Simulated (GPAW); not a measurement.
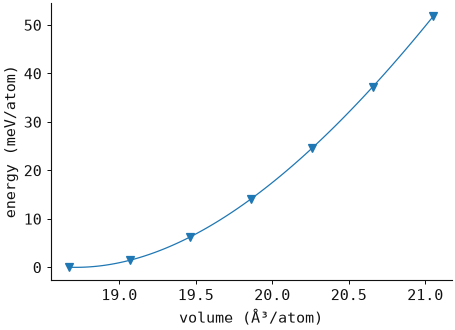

The plot gives the computed energy against volume for BaF₂, space group Fm-3m (No. 225).

Starting cell:
```cif
data_structure
_symmetry_space_group_name_H-M 'P 1'
_symmetry_Int_Tables_number 1
_cell_length_a 4.3841
_cell_length_b 4.3841
_cell_length_c 4.3841
_cell_angle_alpha 60.000
_cell_angle_beta 60.000
_cell_angle_gamma 60.000
_cell_volume 59.58
loop_
_atom_site_label
_atom_site_type_symbol
_atom_site_fract_x
_atom_site_fract_y
_atom_site_fract_z
_atom_site_occupancy
Ba1 Ba 0.00000 0.00000 0.00000 1
F1 F 0.75000 0.75000 0.75000 1
F2 F 0.25000 0.25000 0.25000 1
```

Calculation (GPAW 26.7.0): PAW DFT in plane waves, on a grid or in atomic orbitals, no spin polarisation; energies at scaled volumes of the given cell, shape and fractions fixed, counted from the fit's minimum, third-order Birch-Murnaghan fit. Level: LDA.

- k mesh: 6×6×6
- occupations: Fermi–Dirac
- smearing width: 0.05 eV
- potentials: GPAW PAW data sets (gpaw data 1.2.1)
- wave cutoff: 800 eV
- program settings: basis pw

This calculation gives: equilibrium volume 18.72 Å³/atom and bulk modulus 73.6 GPa.

Now Ba is replaced by Hg on all its sites, which gives HgF₂ in the same structure. What happens?

The equilibrium volume falls from 18.72 to 13.61 Å³/atom (−27 %) and the bulk modulus rises from 73.6 to 119.4 GPa (+62 %).

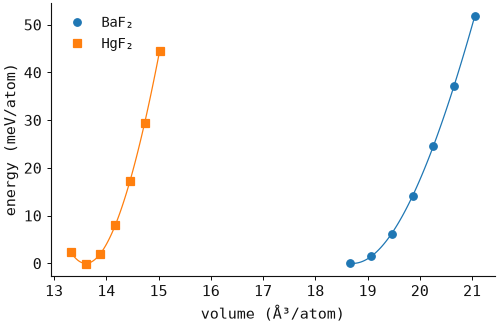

The two results together.

For BaF₂, limits of the calculation: the fit and the printed pressures may not fully agree, or the minimum may lie near the end of the range.

For HgF₂, limits of the calculation: spin-orbit coupling left out, heavy elements.

V0 and the bulk modulus come from third-order Birch–Murnaghan fits.

Time and hardware: of two timed runs behind this (LDA equation of state; inputs of 3 atoms), the shorter took 1.7 min of wall time and the longer 2.9 min, on one thread of Arm Neoverse V2 or Intel Xeon Platinum 8375C (Ice Lake). The hosts were shared with other jobs, which can slow a run.
